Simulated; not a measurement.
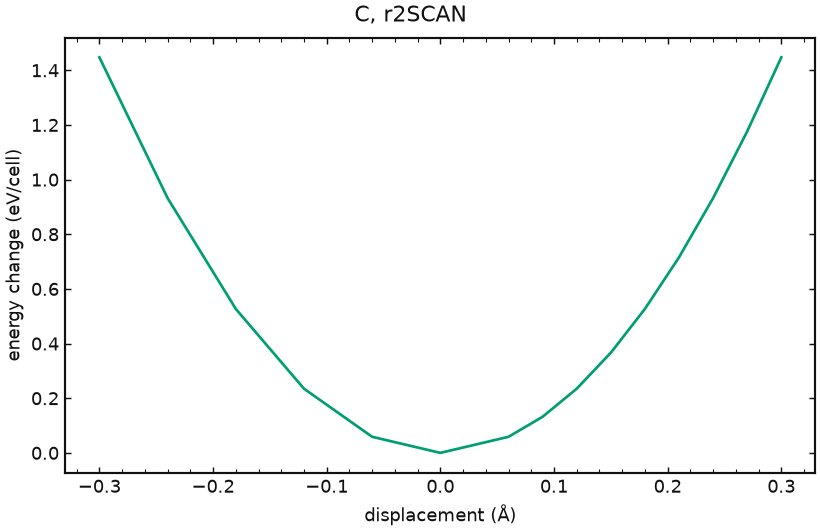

The figure shows the energy change against displacement for C, space group Im-3m (No. 229).

Structure:
```yaml
crystal:
  lattice:
    - [-2.42911, 2.42911, 2.42911]
    - [2.42911, -2.42911, 2.42911]
    - [2.42911, 2.42911, -2.42911]
  atoms:
    - { symbol: C, position: [0.32546, 0.00000, 0.00000] }
    - { symbol: C, position: [0.67454, 0.67454, 0.67454] }
    - { symbol: C, position: [0.00000, 0.32546, 0.00000] }
    - { symbol: C, position: [0.00000, 0.00000, 0.32546] }
    - { symbol: C, position: [0.00000, 0.67454, 0.00000] }
    - { symbol: C, position: [0.32546, 0.32546, 0.32546] }
    - { symbol: C, position: [0.67454, 0.00000, 0.00000] }
    - { symbol: C, position: [0.00000, 0.00000, 0.67454] }
```

Calculation: one atom of a crystal moved along a line, all else fixed, by plane-wave density functional theory with PAW datasets, free energies less that of the undisturbed cell, pressure positive in compression; scalar-relativistic. Level: r2SCAN, no spin polarisation.

```tsv
setting	value
wave cutoff	500 eV
k mesh	8×8×8
occupations	Gaussian
smearing width	0.05 eV
k shift	(0, 0, 0) (mesh steps)
start	relaxed
moved atom	1
direction	(0.7071, 0.7071, 0) (Cartesian unit vector)
```

The points at displacement −0.24, −0.12, 0.06, 0.18 and 0.3 follow from computed ones by symmetry.

From this curve and the settings, what does the calculation give for the force along the direction (sum over moved atoms), pressure and gap on the k mesh at the same points?

The force along the direction (sum over moved atoms) falls from 9.5 eV/Å at displacement −0.30 Å to −9.5 eV/Å at 0.30 Å, and changes sign near 0.00 Å. The pressure goes from 3.953 GPa at displacement −0.30 Å to 3.953 GPa at 0.30 Å, not monotonically, with a low of 0.012 GPa at 0.00 Å. The gap on the k mesh stays open and runs from 1.332 eV at displacement −0.30 Å to 1.332 eV at 0.30 Å, with its largest value, 3.186 eV, at 0.00 Å.

```csv
displacement (Å),force along the direction (sum over moved atoms) (eV/Å),pressure (GPa),gap on the k mesh (eV)
-0.30,9.5,3.953,1.332
-0.24,7.7,2.533,1.816
-0.18,5.8,1.428,2.270
-0.12,3.9,0.641,2.649
-0.06,2.0,0.169,2.936
0.00,0.0,0.012,3.186
0.06,-2.0,0.169,2.936
0.09,-2.9,0.366,2.797
0.12,-3.9,0.641,2.649
0.15,-4.9,0.995,2.488
0.18,-5.8,1.428,2.270
0.21,-6.8,1.941,2.049
0.24,-7.7,2.533,1.816
0.27,-8.6,3.204,1.574
0.30,-9.5,3.953,1.332
```

Run times: 10 of the runs behind this (r2SCAN single point; inputs of 8 atoms) took 2.4 to 50 s of wall time each (median 35 s), on 2 threads of Arm Neoverse V2. Launch command: `dft run input.yaml --threads 2 --pin off --max-ram 5120MiB --backend cpu --events-out ev --progress --plain --runs-dir out`. The hosts were shared, and the program was a development build.
